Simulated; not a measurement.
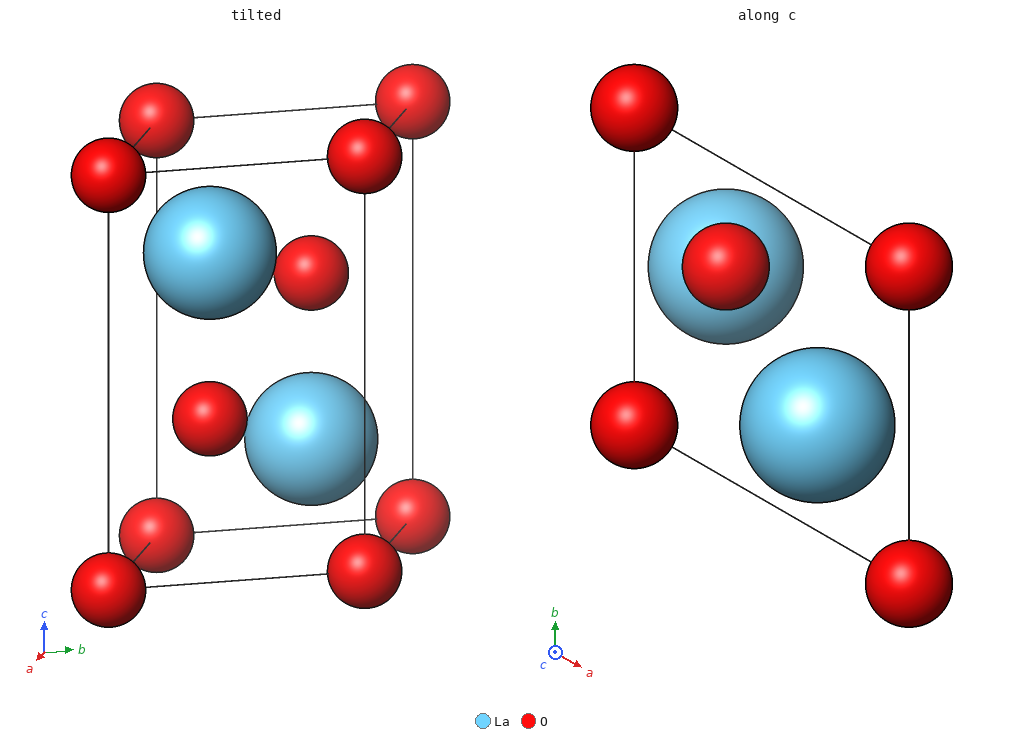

A spheres-only rendering, viewed slightly off an axis and along the c axis. The parallelepiped is the conventional unit cell.

La₂O₃, space group P-3m1 (No. 164), a = 3.935 Å, b = 3.935 Å, c = 6.126 Å, α = 90.00°, β = 90.00°, γ = 120.00°. The structure was taken from a structure listed in the Materials Project. Earlier steps of the study may have refined or changed the cell and positions. The program was used for an electronic-structure calculation on it.

This one geometry was computed with an electronic-structure code (DFT, plane waves, PAW) at six levels of theory: PBE with spin-orbit coupling, PBE0, LDA, r2SCANh, dielectric-dependent PBE0 (fraction 1/eps_inf of PBE) and r2SCAN. It was relaxed beforehand with r2SCAN.

### Which level gives the highest pressure at this volume, and what does that say about its equilibrium volume?

Highest: PBE with spin-orbit coupling (1.3 GPa), which points to the largest equilibrium volume. Lowest, with the smallest volume: LDA (-6.9 GPa). Levels within 0.5 GPa of each other can't be told apart.

### How does the band gap change with the level of theory?

LDA: a gap of 3.73 eV, indirect; PBE with spin-orbit coupling: a gap of 3.83 eV, indirect; r2SCAN: a gap of 4.23 eV, indirect; r2SCANh: a gap of 5.04 eV, indirect; dielectric-dependent PBE0 (fraction 1/eps_inf of PBE): a gap of 5.67 eV, indirect; PBE0: a gap of 6.03 eV, indirect.

### Collect the results in a table.

| level | cutoff (eV) | k-mesh of the run's cell | gap (eV) | pressure (GPa) |
| --- | --- | --- | --- | --- |
| PBE with spin-orbit coupling | 420 | 12×12×4 | 3.83 | 1.3 |
| PBE0 | 420 | 6×6×2 | 6.03 | -1.1 |
| LDA | 420 | 12×12×4 | 3.73 | -6.9 |
| r2SCANh | 500 | 6×6×2 | 5.04 | -0.6 |
| dielectric-dependent PBE0 (fraction 1/eps_inf of PBE) | 420 | 6×6×2 | 5.67 | -0.7 |
| r2SCAN | 500 | 12×12×4 | 4.23 | 0.0 |

Gaps are taken on the k-mesh, the band path or extra points of each run.

Timing: 6 timed runs behind this (inputs of 5 atoms) took 3.5 s to 1.9 min of wall time each (median 67 s), on 2 threads of AMD EPYC 7R13 (Zen 3), plus one NVIDIA H100 GPU for 4 of the runs. Of these: LDA single point, 3.5 s on 2 threads; r2SCAN single point, 9.5 s on 2 threads; PBE0 single point, 86 s on one NVIDIA H100 GPU, with 2 threads; r2SCANh single point, 1.9 min on one NVIDIA H100 GPU, with 2 threads. Each time covers all that its run computed. The hosts were shared with other jobs. The program was a development build.
